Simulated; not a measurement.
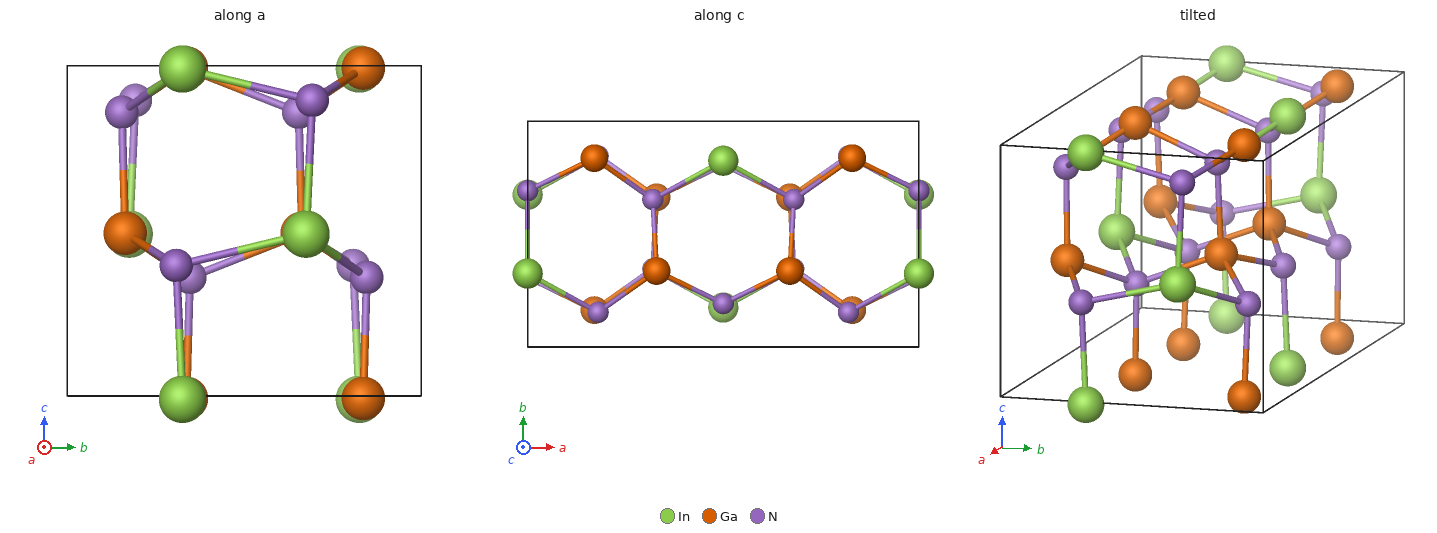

The image is a ball-and-stick drawing of a crystal, viewed along the a axis, along the c axis and slightly off an axis. The frame is the conventional unit cell; atoms at its boundary are shown with their periodic copies.

- Chemical formula InGa2N3.
- It is base-centred orthorhombic, space group Cmc2_1 (No. 36).
- Content of the cell: 4 In, 8 Ga, 12 N (Z = 4).
- Each In atom has four N in a tetrahedral arrangement around it. Ga is surrounded by four N in a tetrahedral arrangement. N takes two kinds of site: 8b with three Ga and one In in a distorted tetrahedral arrangement; 4a with two In and two Ga in a distorted tetrahedral arrangement.
- The bonds build a three-dimensional framework.

It derives from a structure listed in the Materials Project. The geometry is the end of a relaxation with DFT PBE, scalar-relativistic, plane waves, PAW.

Cost: the PBE cell relaxation behind this (12 atoms in its input) took 10 min of wall time on 2 threads of AMD EPYC 7R43 (Zen 3), with a peak memory of 1.1 GiB. The host was shared, so the time is rough. The program was a development build.
